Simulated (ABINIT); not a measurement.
Run report: CSO, optical-spectrum calculation (part 2 of 2)

Continued. System: CSO (3 atoms in the cell). Method: Kohn-Sham DFT of a periodic cell, PBEsol, PseudoDojo NC SR PBEsol v0.4.1 standard, no spin polarisation (ABINIT 10.8.3); cutoff 1006.82 eV, 8×8×8 k-mesh, fixed occupations. The structure derives from a Materials Project entry.

Geometry of the input (Å; fractional positions):
```
3.2940  1.9018  2.0235
-3.2940  1.9018  2.0235
0.0000  -3.8036  2.0235
S  0.5410  0.5410  0.5410
O  0.9915  0.9915  0.9915
C  0.7977  0.7977  0.7977
```

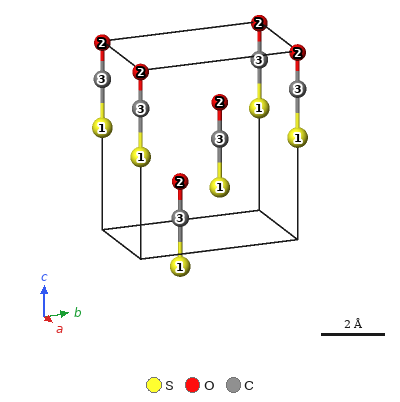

Figure 1. The structure (ball-and-stick view of the cell 3 times as large as that of the calculation, set on its symmetry axes, seen slightly off an axis; atoms are numbered from 1 in the order of the input).

Output, continued
```
 Cartesian components of stress tensor (hartree/bohr^3)
  sigma(1 1)=  9.36342408E-06  sigma(3 2)=  1.94604659E-14
  sigma(2 2)=  9.36342408E-06  sigma(3 1)=  0.00000000E+00
  sigma(3 3)=  7.61573035E-05  sigma(2 1)=  0.00000000E+00

--- !ResultsGS
iteration_state: {dtset: 1, }
comment   : Summary of ground state results
lattice_vectors:
- [  6.2247371,   3.5938537,   3.8238978, ]
- [ -6.2247371,   3.5938537,   3.8238978, ]
- [  0.0000000,  -7.1877073,   3.8238978, ]
lattice_lengths: [   8.14158,    8.14158,    8.14158, ]
lattice_angles: [ 99.736,  99.736,  99.736, ] # degrees, (23, 13, 12)
lattice_volume:   5.1326179E+02
convergence: {deltae: -7.319E-13, res2:  6.919E-14, residm:  5.531E-18, diffor: null, }
etotal    :  -3.34757984E+01
entropy   :   0.00000000E+00
fermie    :  -1.02369386E-01
cartesian_stress_tensor: # hartree/bohr^3
- [  9.36342408E-06,   0.00000000E+00,   0.00000000E+00, ]
- [  0.00000000E+00,   9.36342408E-06,   1.94604659E-14, ]
- [  0.00000000E+00,   1.94604659E-14,   7.61573035E-05, ]
pressure_GPa:  -9.3053E-01
xred      :
- [  5.4100E-01,   5.4100E-01,   5.4100E-01,  S]
- [  9.9149E-01,   9.9149E-01,   9.9149E-01,  O]
- [  7.9770E-01,   7.9770E-01,   7.9770E-01,  C]
cartesian_forces: # hartree/bohr
- [  7.77034642E-20,  -1.05450602E-19,  -2.45723505E-03, ]
- [ -1.27054331E-18,  -1.09159362E-18,  -1.79666275E-02, ]
- [  1.19283984E-18,   1.19704423E-18,   2.04238626E-02, ]
force_length_stats: {min:   2.45723505E-03, max:   2.04238626E-02, mean:   1.36159084E-02, }
...

 Integrated electronic density in atomic spheres:
 ------------------------------------------------
 Atom  Sphere_radius  Integrated_density
    1        2.00000          4.03009659
    2        2.00000          6.51503008
    3        2.00000          5.09342421
================================================================================

 ----iterations are completed or convergence reached----

 Mean square residual over all n,k,spin=   26.785E-19; max=  55.308E-19
 reduced coordinates (array xred) for    3 atoms
       0.541004000000      0.541004000000      0.541004000000
       0.991493000000      0.991493000000      0.991493000000
       0.797703000000      0.797703000000      0.797703000000
 rms dE/dt=  6.0299E-02; max dE/dt=  6.8684E-02; dE/dt below (all hartree)
    1       0.009377570800      0.009377570800      0.009377570800
    2       0.068683902807      0.068683902807      0.068683902807
    3      -0.078117408377     -0.078117408377     -0.078117408377

 cartesian coordinates (angstrom) at end:
    1     -0.00000000000000    -0.00000000005410     3.28419655765354
    2      0.00000000000000    -0.00000000009915     6.01891649144476
    3      0.00000000000000    -0.00000000007977     4.84250291426662

 cartesian forces (hartree/bohr) at end:
    1      0.00000000000000    -0.00000000000000    -0.00245723504708
    2     -0.00000000000000    -0.00000000000000    -0.01796662753208
    3      0.00000000000000     0.00000000000000     0.02042386257916
 frms,max,avg= 9.1041619E-03 2.0423863E-02   0.000E+00  0.000E+00  4.876E-06 h/b

 cartesian forces (eV/Angstrom) at end:
    1      0.00000000000000    -0.00000000000000    -0.12635610648204
    2     -0.00000000000000    -0.00000000000000    -0.92388113390306
    3      0.00000000000000     0.00000000000000     1.05023724038511
 frms,max,avg= 4.6815483E-01 1.0502372E+00   0.000E+00  0.000E+00  2.507E-04 e/A
 length scales=  1.889726125908  1.889726125908  1.889726125908 bohr
              =  1.000000000000  1.000000000000  1.000000000000 angstroms
 Fermi (or HOMO) energy (hartree) =  -0.10237   Average Vxc (hartree)=  -0.25178
 Eigenvalues (hartree) for nkpt=  65  k points:
 kpt#   1, nband=  8, wtk=  0.00195, kpt=  0.0000  0.0000  0.0000 (reduced coord)
  -0.87520   -0.59255   -0.33707   -0.25408   -0.25408   -0.25118   -0.10730   -0.10730
 prteigrs : prtvol=0 or 1, do not print more k-points.

--- !EnergyTerms
iteration_state     : {dtset: 1, }
comment             : Components of total free energy in Hartree
kinetic             :  1.86993021503648E+01
hartree             :  1.30387535933747E+01
xc                  : -9.22469225367806E+00
Ewald energy        : -1.59862173059745E+01
psp_core            :  6.01536322166924E-01
local_psp           : -3.93764376451829E+01
non_local_psp       : -1.22804321839852E+00
total_energy        : -3.34757983573275E+01
total_energy_eV     : -9.10922878993816E+02
band_energy         : -5.60377908404755E+00
...

 Cartesian components of stress tensor (hartree/bohr^3)
  sigma(1 1)=  9.36342408E-06  sigma(3 2)=  1.94604659E-14
  sigma(2 2)=  9.36342408E-06  sigma(3 1)=  0.00000000E+00
  sigma(3 3)=  7.61573035E-05  sigma(2 1)=  0.00000000E+00

-Cartesian components of stress tensor (GPa)         [Pressure= -9.3053E-01 GPa]
- sigma(1 1)=  2.75481447E-01  sigma(3 2)=  5.72546674E-10
- sigma(2 2)=  2.75481447E-01  sigma(3 1)=  0.00000000E+00
- sigma(3 3)=  2.24062523E+00  sigma(2 1)=  0.00000000E+00

================================================================================
== DATASET  2 ==================================================================

--- !DatasetInfo
iteration_state: {dtset: 2, }
dimensions: {natom: 3, nkpt: 65, mband: 18, nsppol: 1, nspinor: 1, nspden: 1, mpw: 5544, }
cutoff_energies: {ecut:  37.0, pawecutdg:  -1.0, }
electrons: {nelect:   1.60000000E+01, charge:   0.00000000E+00, occopt:   1.00000000E+00, tsmear:   1.00000000E-02, }
meta: {optdriver: 0, ionmov: 0, optcell: 0, iscf: -2, paral_kgb: 0, }
...

 mkfilename : getden/=0, take file _DEN from output of DATASET   1.

 Real(R)+Recip(G) space primitive vectors, cartesian coordinates (Bohr,Bohr^-1):
 R(1)=  6.2247371  3.5938537  3.8238978  G(1)=  0.0803247  0.0463755  0.0871711
 R(2)= -6.2247371  3.5938537  3.8238978  G(2)= -0.0803247  0.0463755  0.0871711
 R(3)=  0.0000000 -7.1877073  3.8238978  G(3)=  0.0000000 -0.0927509  0.0871711
 Unit cell volume ucvol=  5.1326179E+02 bohr^3
 Angles (23,13,12)=  9.97359550E+01  9.97359550E+01  9.97359550E+01 degrees

 getcut: wavevector=  0.0000  0.0000  0.0000  ngfft=  48  48  48
         ecut(hartree)=     37.000   => boxcut(ratio)=   2.15313
--------------------------------------------------------------------------------

================================================================================
 Non-SCF case, kpt    1 (  0.00000  0.00000  0.00000), residuals and eigenvalues=
  7.31E-13  3.28E-13  9.20E-13  3.52E-13  5.54E-13  2.57E-13  9.77E-13  5.74E-13
  6.52E-13  2.19E-13  2.51E-13  6.40E-13  5.12E-13  2.12E-13  1.67E-12  2.63E-10
  1.21E-10  9.17E-05
 -8.7520E-01 -5.9255E-01 -3.3707E-01 -2.5408E-01 -2.5408E-01 -2.5118E-01
 -1.0730E-01 -1.0730E-01  7.9256E-02  7.9256E-02  1.0414E-01  2.1201E-01
  3.2455E-01  3.2455E-01  3.8179E-01  3.8179E-01  4.4728E-01  4.4809E-01
 prteigrs : prtvol=0 or 1, do not print more k-points.

--- !ResultsGS
iteration_state: {dtset: 2, }
comment   : Summary of ground state results
lattice_vectors:
- [  6.2247371,   3.5938537,   3.8238978, ]
- [ -6.2247371,   3.5938537,   3.8238978, ]
- [  0.0000000,  -7.1877073,   3.8238978, ]
lattice_lengths: [   8.14158,    8.14158,    8.14158, ]
lattice_angles: [ 99.736,  99.736,  99.736, ] # degrees, (23, 13, 12)
lattice_volume:   5.1326179E+02
convergence: {deltae:  0.000E+00, res2:  0.000E+00, residm:  9.996E-13, diffor:  0.000E+00, }
etotal    :  -3.34757984E+01
entropy   :   0.00000000E+00
fermie    :  -1.02369386E-01
cartesian_stress_tensor: null
pressure_GPa: null
xred      :
- [  5.4100E-01,   5.4100E-01,   5.4100E-01,  S]
- [  9.9149E-01,   9.9149E-01,   9.9149E-01,  O]
- [  7.9770E-01,   7.9770E-01,   7.9770E-01,  C]
cartesian_forces: null
force_length_stats: {min: null, max: null, mean: null, }
...

 Integrated electronic density in atomic spheres:
 ------------------------------------------------
 Atom  Sphere_radius  Integrated_density
    1        2.00000          4.03009659
    2        2.00000          6.51503008
    3        2.00000          5.09342421
================================================================================

 ----iterations are completed or convergence reached----

 Mean square residual over all n,k,spin=   57.540E-14; max=  99.961E-14
 reduced coordinates (array xred) for    3 atoms
       0.541004000000      0.541004000000      0.541004000000
       0.991493000000      0.991493000000      0.991493000000
       0.797703000000      0.797703000000      0.797703000000

 cartesian coordinates (angstrom) at end:
    1     -0.00000000000000    -0.00000000005410     3.28419655765354
    2      0.00000000000000    -0.00000000009915     6.01891649144476
    3      0.00000000000000    -0.00000000007977     4.84250291426662
 length scales=  1.889726125908  1.889726125908  1.889726125908 bohr
              =  1.000000000000  1.000000000000  1.000000000000 angstroms
 Eigenvalues (hartree) for nkpt=  65  k points:
 kpt#   1, nband= 18, wtk=  0.00195, kpt=  0.0000  0.0000  0.0000 (reduced coord)
  -0.87520   -0.59255   -0.33707   -0.25408   -0.25408   -0.25118   -0.10730   -0.10730
   0.07926    0.07926    0.10414    0.21201    0.32455    0.32455    0.38179    0.38179
   0.44728    0.44809
 prteigrs : prtvol=0 or 1, do not print more k-points.

================================================================================
== DATASET  3 ==================================================================

--- !DatasetInfo
iteration_state: {dtset: 3, }
dimensions: {natom: 3, nkpt: 65, mband: 14, nsppol: 1, nspinor: 1, nspden: 1, mpw: 5544, }
cutoff_energies: {ecut:  37.0, pawecutdg:  -1.0, }
electrons: {nelect:   1.60000000E+01, charge:   0.00000000E+00, occopt:   1.00000000E+00, tsmear:   1.00000000E-02, }
meta: {optdriver: 8, wfk_task: 7, }
...

 mkfilename : getwfk/=0, take file _WFK from output of DATASET   2.

--------------------------------------------------------------------------------

 Computation of velocity matrix elements (DDK)

 Parameters extracted from the Abinit header:
    ecut:     37.0
    nkpt:    512
    mband:   18
    nsppol:  1
    nspinor: 1
    useylm:  0
    inclvkb: 2
    bmin: 1, bmax: 18
    Computing diagonal and off-diagonal matrix elements
    Between band index bmin: 1, bmax: 18

== END DATASET(S) ==============================================================
================================================================================

 -outvars: echo values of variables after computation  --------
            acell      1.8897261259E+00  1.8897261259E+00  1.8897261259E+00 Bohr
           etotal1    -3.3475798357E+01
           etotal3     0.0000000000E+00
            fcart1     7.7703464169E-20 -1.0545060179E-19 -2.4572350471E-03
                      -1.2705433051E-18 -1.0915936244E-18 -1.7966627532E-02
                       1.1928398409E-18  1.1970442261E-18  2.0423862579E-02
            fcart3     0.0000000000E+00  0.0000000000E+00  0.0000000000E+00
                       0.0000000000E+00  0.0000000000E+00  0.0000000000E+00
                       0.0000000000E+00  0.0000000000E+00  0.0000000000E+00
            rprim      3.2939890256E+00  1.9017854506E+00  2.0235195782E+00
                      -3.2939890256E+00  1.9017854506E+00  2.0235195782E+00
                       0.0000000000E+00 -3.8035709013E+00  2.0235195782E+00
           strten1     9.3634240769E-06  9.3634240825E-06  7.6157303522E-05
                       1.9460465914E-14  0.0000000000E+00  0.0000000000E+00
           strten3     0.0000000000E+00  0.0000000000E+00  0.0000000000E+00
                       0.0000000000E+00  0.0000000000E+00  0.0000000000E+00
           xangst     -7.1305947445E-17 -5.4100597526E-11  3.2841965577E+00
                       6.1499139718E-17 -9.9149541113E-11  6.0189164914E+00
                       1.6834535634E-16 -7.9769947503E-11  4.8425029143E+00
             xred      5.4100400000E-01  5.4100400000E-01  5.4100400000E-01
                       9.9149300000E-01  9.9149300000E-01  9.9149300000E-01
                       7.9770300000E-01  7.9770300000E-01  7.9770300000E-01
 Calculation completed.
```

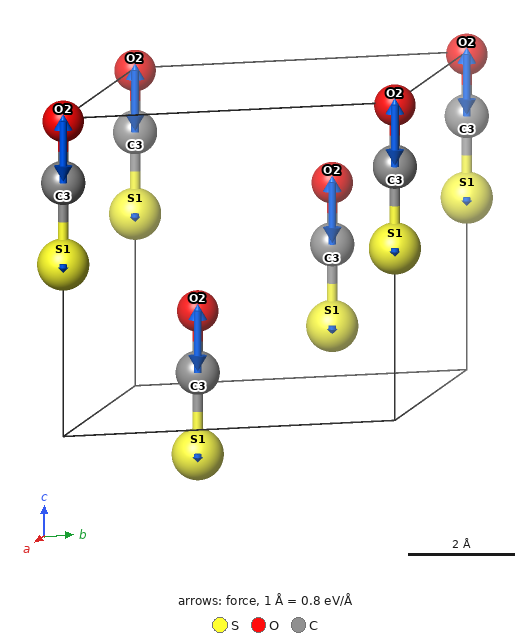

Figure 2. Forces on the atoms as blue arrows (ball-and-stick view of the cell 3 times as large as that of the calculation, set on its symmetry axes, seen slightly off an axis; atoms are numbered from 1 in the order of the input). The largest act on C3 (1.05 eV/Å); O2 (0.92 eV/Å). The geometry is not a stationary point of this energy.

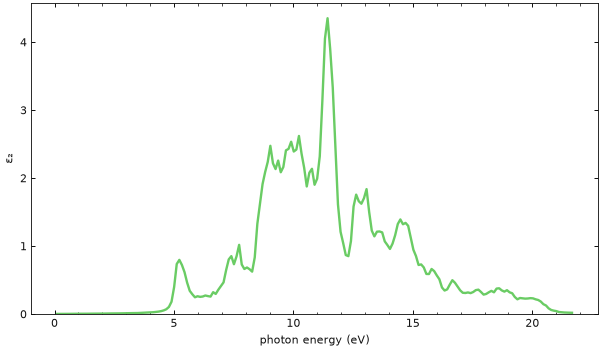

Figure 3. Imaginary part of the dielectric function (first component that the program prints). The highest peak, 4.3, lies at 11.43 eV.
